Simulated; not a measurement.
Given this structure:

```
N Ga F
1.0
     6.39313    0.00000    0.00000
    -3.19656    5.53661    0.00000
     0.00000    0.00000   27.87058
N Ga F
16 16 2
Direct
  0.16667 0.33333 0.27015
  0.16667 0.83333 0.27015
  0.66667 0.33333 0.27015
  0.66667 0.83333 0.27015
  0.33333 0.16667 0.36360
  0.33333 0.66667 0.36360
  0.83333 0.16667 0.36360
  0.83333 0.66667 0.36360
  0.16665 0.33335 0.46079
  0.16665 0.83329 0.46079
  0.66671 0.33335 0.46079
  0.66667 0.83333 0.45995
  0.33333 0.16667 0.55806
  0.33481 0.66740 0.55413
  0.83260 0.16519 0.55413
  0.83260 0.66740 0.55413
  0.33333 0.16667 0.29321
  0.33333 0.66667 0.29321
  0.83333 0.16667 0.29321
  0.83333 0.66667 0.29321
  0.16667 0.33333 0.38665
  0.16667 0.83333 0.38665
  0.66667 0.33333 0.38665
  0.66667 0.83333 0.38665
  0.33333 0.16667 0.47907
  0.33499 0.66750 0.47974
  0.83250 0.16501 0.47974
  0.83250 0.66750 0.47974
  0.16454 0.33546 0.57117
  0.16454 0.82908 0.57117
  0.67092 0.33546 0.57117
  0.66667 0.83333 0.57714
  0.66667 0.83333 0.64015
  0.66667 0.83333 0.72985
```

Characterise the structure given above.

Answer. It has the composition Ga8N8F. The cell comprises 2 formula units: 16 Ga, 16 N, 2 F. F takes two kinds of site: one a cell with one Ga at 1.76 Å; one a cell with no bonds drawn. The coordination, counted out to bonding distance, is Ga 3 to 4 (mean 3.8) and N 3 to 4 (mean 3.8). The contacts within bonding distance build Ga16N16F layers parallel to (001); some F atoms get no bond from the drawing's distance rule.

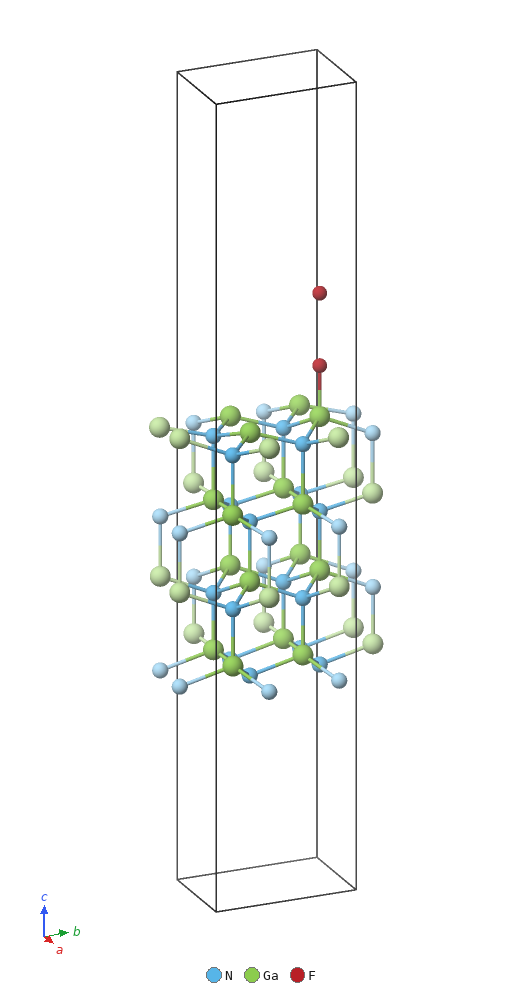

A ball-and-stick rendering, viewed slightly off an axis. One simulation cell is framed, with atoms on its boundary repeated. Atoms just outside the outline that bond to atoms inside are added, in fainter colours. Colours: gallium green, nitrogen blue, fluorine red.

The model was built from a structure based on an entry of the Crystallography Open Database, from which, or from its relaxed cell, a slab was cut and an adsorbate added. The atoms were relaxed in a fixed cell with DFT PBE+D3(BJ), scalar-relativistic, plane waves, PAW, but for 16 held in place.

Some atoms or directions were held in place while the rest relaxed, and force components of up to 2.4 eV/Å remain.

The PBE+D3(BJ) relaxation behind this (34 atoms in its input) took 6 min of wall time on 4 threads of Arm Neoverse V1, with a peak memory of 2.5 GiB. Command: `dft run input.yaml --threads 4 --pin off --max-ram 10240MiB --backend cpu --events-out ev --progress --plain --runs-dir out`. The host was shared with other jobs. The program was a development build.
